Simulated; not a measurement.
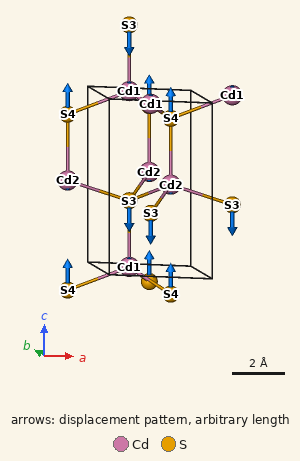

One vibrational mode of crystalline CdS at the zone centre. The blue arrows give the relative displacements of the atoms. A ball-and-stick model of the cell of the calculation, seen slightly off an axis.

Method: DFT PBE, scalar-relativistic, plane waves, PAW. Set-up: plane-wave cutoff 420 eV; k-point mesh 12 × 12 × 4; occupations fixed; no spin polarisation.

Frequencies are those without the non-analytic (LO–TO) term.

Describe the mode and give its frequency.

Answer. This is the B₁ mode at 280 cm⁻¹, the highest optical level, silent by symmetry (neither infrared- nor Raman-active). All motion is along c; atoms of one kind move against one another, with no net shift of any sublattice; it stretches short Cd–S bonds (2.57 Å); the kinetic energy is shared as S 98 %, Cd 2 %.

Time and hardware: a run of the PBE phonon calculation behind this needed 40 min on one thread of Intel Xeon at 2.5 GHz (Skylake/Cascade Lake), with a peak memory of 2 GiB. The host was shared with other jobs. The program was a development build.
